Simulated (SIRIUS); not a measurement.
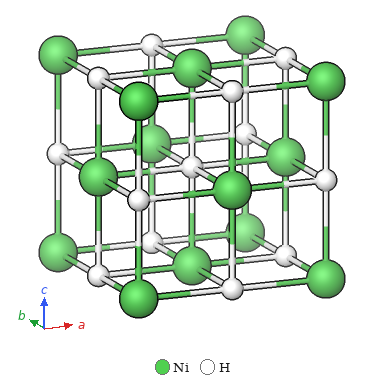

System: NiH, space group Fm-3m (No. 225). The picture shows the conventional cell.

The given structure:
```cif
data_structure
_symmetry_space_group_name_H-M 'P 1'
_symmetry_Int_Tables_number 1
_cell_length_a 2.6003
_cell_length_b 2.6003
_cell_length_c 2.6003
_cell_angle_alpha 60.000
_cell_angle_beta 60.000
_cell_angle_gamma 60.000
_cell_volume 12.43
loop_
_atom_site_label
_atom_site_type_symbol
_atom_site_fract_x
_atom_site_fract_y
_atom_site_fract_z
_atom_site_occupancy
Ni1 Ni 0.00000 0.00000 0.00000 1
H1 H 0.50000 0.50000 0.50000 1
```

How it was computed, with SIRIUS 7.12.0: all-electron LAPW DFT, collinear spins; energies at scaled volumes of the given cell, shape and fractions fixed, counted from the fit's minimum, third-order Birch-Murnaghan fit. Level: PBE, collinear spin.

k mesh 12×12×12; occupations Fermi–Dirac; smearing width 0.05 eV; potentials all electron FP LAPW; program settings basis apw+lo standard, gk cutoff 3.89 1/bohr, pw cutoff 20 1/bohr.

What does the calculation give for the energy against volume? The volume takes the values 5.8431, 5.9674, 6.0917, 6.2160, 6.3403, 6.4647, 6.5890 Å³/atom.

A third-order Birch–Murnaghan fit gives V0 = 6.44 Å³/atom, B0 = 203 GPa and B′ = 4.1. The energy is 41.00 meV/atom at volume 5.8431 Å³/atom and 2.07 meV/atom at 6.5890 Å³/atom; the lowest computed point is at volume 6.4647 Å³/atom (0.25 meV/atom), in a single well.

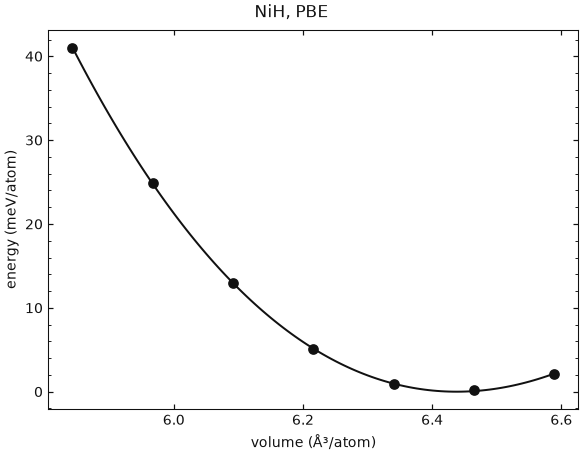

Cost: a run of the PBE equation of state behind this (2 atoms in its input) took 4.8 min on one thread of Arm Neoverse V2. The host was shared with other jobs, which can slow a run.
